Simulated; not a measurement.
Consider SnO$_{2}$.

Input

```
crystal:
  lattice:
    - [-1.954045966, 1.954045966, 5.1012501359]
    - [1.954045966, -1.954045966, 5.1012501359]
    - [2.0452294454, 2.0452294454, -5.1012501359]
  atoms:
    - { symbol: Sn, position: [0.75, 0.25, 0.5] }
    - { symbol: Sn, position: [0.0, 0.0, 0.0] }
    - { symbol: O, position: [0.7964012638, 0.7964012638, 0.0] }
    - { symbol: O, position: [0.9535987362, 0.4535987362, 0.5] }
    - { symbol: O, position: [0.2035987362, 0.2035987362, 0.0] }
    - { symbol: O, position: [0.5464012638, 0.0464012638, 0.5] }
kpoints:
  mp_grid: { grid: [6, 6, 6] }
  band_path:
    path:
      - [0.0, 0.0, 0.0]
      - [0.0, 0.0, 0.5]
      - [0.25, 0.25, 0.25]
      - [0.0, 0.5, 0.0]
      - [0.5, 0.5, -0.5]
      - [0.2884139887, 0.7115860113, -0.2884139887]
      - [-0.2884139887, 0.2884139887, 0.2884139887]
      - [-0.0768279775, 0.0768279775, 0.5]
      - [0.5, 0.5, -0.0768279775]
      - [0.260417, 0.260417, 0.197917]
    npoints: 1
hamiltonian:
  xc: hse06
scf:
  occupations: { method: fixed }
  n_extra_bands: 5
output:
  forces: true
  stress: true
  eigenvalues: true
  write_density: true
  write_potential: true
  elf: true
  volumetric_format: npy
```

Launched as:

```sh
dft run input.yaml --threads 4 --pin off --max-ram 4608MiB --backend cpu --events-out ev --progress --plain --runs-dir out
```

Below, planes, directions and counts refer to the conventional cell (a = 5.53 Å, b = 5.78 Å, c = 10.20 Å, α = 90.00°, β = 90.00°, γ = 90.00°).

Space group Fddd; a cell that goes back to a database of computed crystals (as listed there, or changed since), not necessarily the ambient phase; started from the database structure prototype, which need not be the ambient phase; changed on purpose from its base cell (shear xy strain +4.6%).

These are results of DFT, HSE06, plane waves, PAW, not measurements.

> What will maps of the valence pseudo-density and electron localisation function show?

Sn–O (2.06 Å): ρ is about 0.66 e/Å³ halfway; the ELF peaks at about 0.80 in the valence shell of O, 0.6 Å from its nucleus, and is about 0.25 at the midpoint (no localised pair shows between them).

> Metal or insulator at this level of theory?

It is gapped, with a Kohn–Sham gap of 3.4 eV on the k-point mesh, an upper bound to the gap of this method.

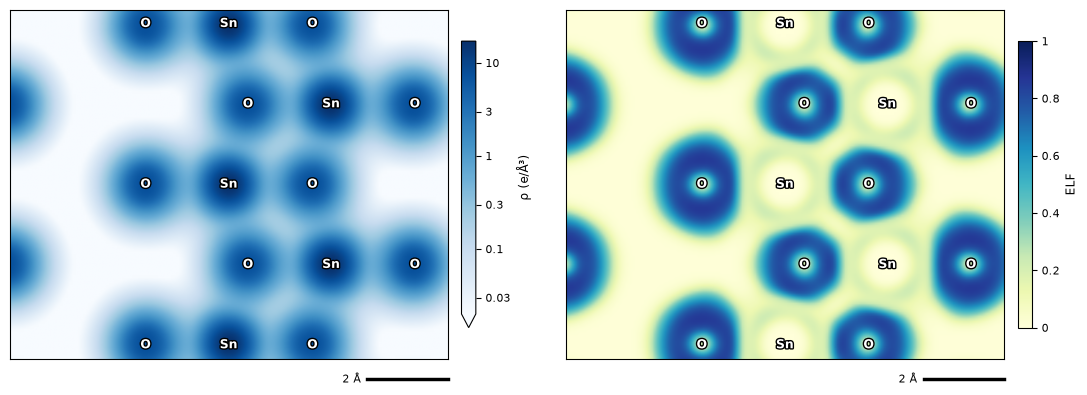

Computed valence pseudo-density and electron localisation function on the (11̄0) plane of the conventional cell, in this order. 

In a PAW calculation such maps are meaningful between the atoms, not at the nuclei.

Cost: the HSE06 single point behind this (6 atoms in its input) took 3.2 min of wall time on 4 threads of Arm Neoverse V2, with a peak memory of 3.6 GiB. The host was shared with other jobs. The program was a development build.
